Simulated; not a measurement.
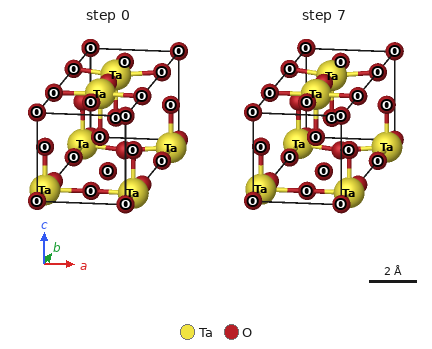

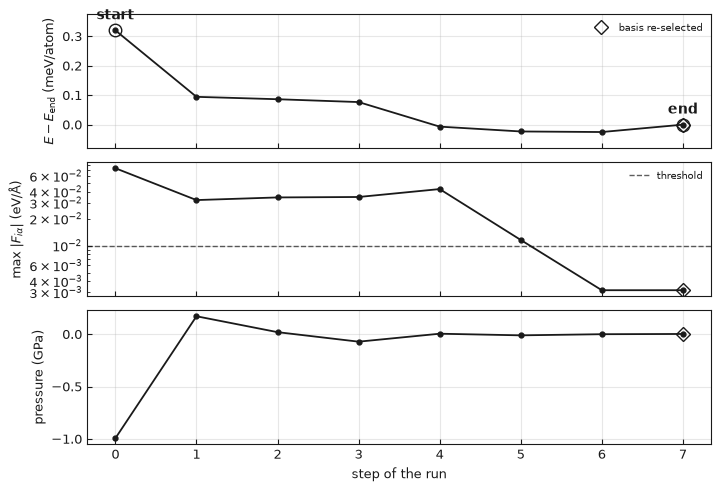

First and last geometry of a relaxation of solid Ta₂O₅ (built on the database type), with the history of the run. A ball-and-stick model of the cell of the calculation, seen slightly off an axis.

Case: structure listed in a database for this formula (Pmmn, No. 59).

All numbers below come from an electronic-structure code, DFT r2SCAN, scalar-relativistic, plane waves, PAW. Settings: plane-wave cutoff 500 eV; k-point mesh 6 × 2 × 6; occupations gaussian; smearing width 0.02 eV; no spin polarisation; cell and atoms relaxed; force threshold 0.01 eV/Å; at most 80 steps.

Did the run converge, and what did it change?

It converged. The largest moves relative to the cell, 0.028 Å, are those of Ta atoms. Largest moves by element: Ta 0.028 Å, O 0.008 Å. The drawn cell changes as follows: a 3.841 → 3.836 Å (−0.1 %), b 13.037 → 13.004 Å (−0.3 %), c 3.874 → 3.876 Å (+0.1 %); the volume changes by −0.3 %. Some distances before and after: O–Ta 1.996 → 2.018 Å, O–Ta 1.879 → 1.859 Å, Ta–Ta 3.332 → 3.326 Å, O–Ta 2.205 → 2.201 Å. The space group stays Pmmn (No. 59). The energy falls by 0.3 meV per atom in 6 accepted moves (7 points after the start). Largest force component: 0.073 eV/Å at the start, 0.0032 eV/Å at the end. The pressure goes from −0.99 to 0.00 GPa. The SCF was repeated once at an unchanged geometry on a basis and grid sized afresh for the cell, which shifted the energy by less than 0.05 meV per atom at most. The run took 8.2 min on 1 thread of Arm Neoverse V1, with other jobs on the host, peak memory 1 GiB.

```tsv
step	E − E(0), meV/atom	largest force component, eV/Å	pressure, GPa	volume, Å³/atom	note
0	0.00	0.0732	-0.99	13.857	
1	-0.23	0.0323	0.17	13.790	
2	-0.23	0.0345	0.02	13.799	
3	-0.24	0.0349	-0.07	13.804	
4	-0.33	0.0428	0.00	13.812	
5	-0.34	0.0116	-0.01	13.813	
6	-0.35	0.0032	0.00	13.812	
7	-0.32	0.0032	0.00	13.812	same geometry, new basis
```
